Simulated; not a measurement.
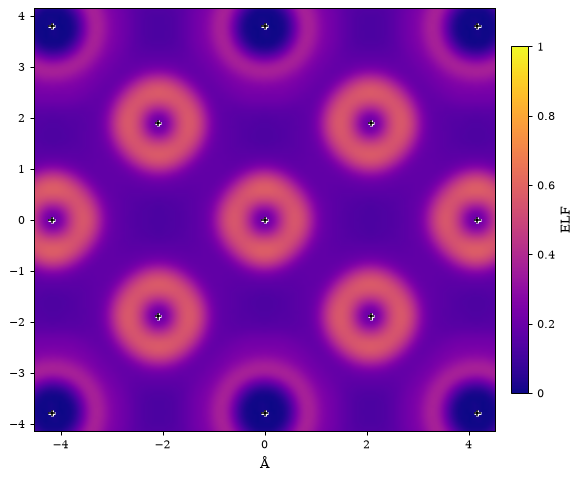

The electron localisation function on a plane through atoms (crosses mark nuclei in the plane).

Level of theory: DFT r2SCAN, scalar-relativistic, plane waves, PAW.

Candidates:
A. ScF3, a = 4.01 Å, b = 5.67 Å, c = 5.67 Å, α = 90.00°, β = 90.00°, γ = 90.00°. Space group Amm2; changed on purpose from its base cell (atom 2 (F) moved by (-0.100, -0.100) A along y and z).
B. TlPd3, a = 4.17 Å, b = 4.17 Å, c = 7.59 Å, α = 90.00°, β = 90.00°, γ = 90.00°. Space group I4/mmm; computed without spin polarisation.

### Which system is this?

Candidate B: TlPd3 on the (010) plane of the conventional cell, which holds Tl and Pd. Tl–Pd (2.82 Å): the ELF is about 0.20 at the midpoint; no localised pair shows between them. Pd–Pd (2.82 Å): the ELF is about 0.20 at the midpoint; no shared electron pair shows on this line.

Wall-clock times with 4 atoms in the input: r2SCAN single point, 37 s on one thread of Arm Neoverse N1; r2SCAN cell relaxation, 12 min on one thread of Arm Neoverse V2. Each time covers all that its run computed. The hosts were shared, and the program was a development build.
